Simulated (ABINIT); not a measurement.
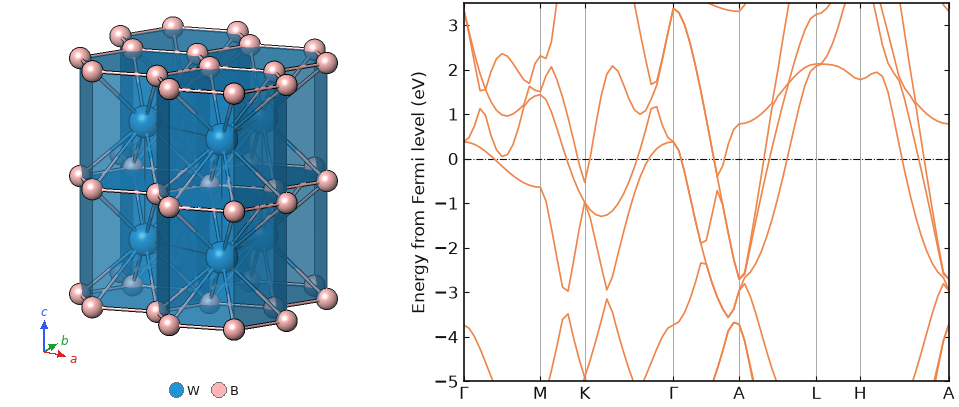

Band structure, beside the structure. Energies are counted from the Fermi level. The path runs straight from each named point to the next.

System: AlB2-type WB2, space group P6/mmm, 3 atoms in the cell; a = 3.020 Å, c = 3.050 Å (hexagonal axes).

Computed with ABINIT 10.8.3 (patched build): PBEsol, PseudoDojo NC SR PBEsol v0.4.1 standard, no spin polarisation, no spin-orbit coupling, 10×10×9 k mesh, 1034 eV cutoff, Fermi-Dirac smearing of 0.05 eV.

Q: Is there a gap at the Fermi level?

A: A metal: bands cross the Fermi level along this path.

Q: Which levels at Γ lie nearest to the Fermi level?

A: At Γ the nearest levels lie 3.74 eV below and 0.38 eV above the Fermi level.

Spin-orbit coupling is left out, which matters for W. The cell is at 30 GPa in this functional. Bands are joined in order of energy, so crossings between the computed points show as kinks or gaps.

The PBEsol band structure behind this (3 atoms in its input) took 89 s of wall time on one thread of Arm Neoverse V2. Command: `abinit run.abi > log 2>&1`. The host was shared with other jobs.
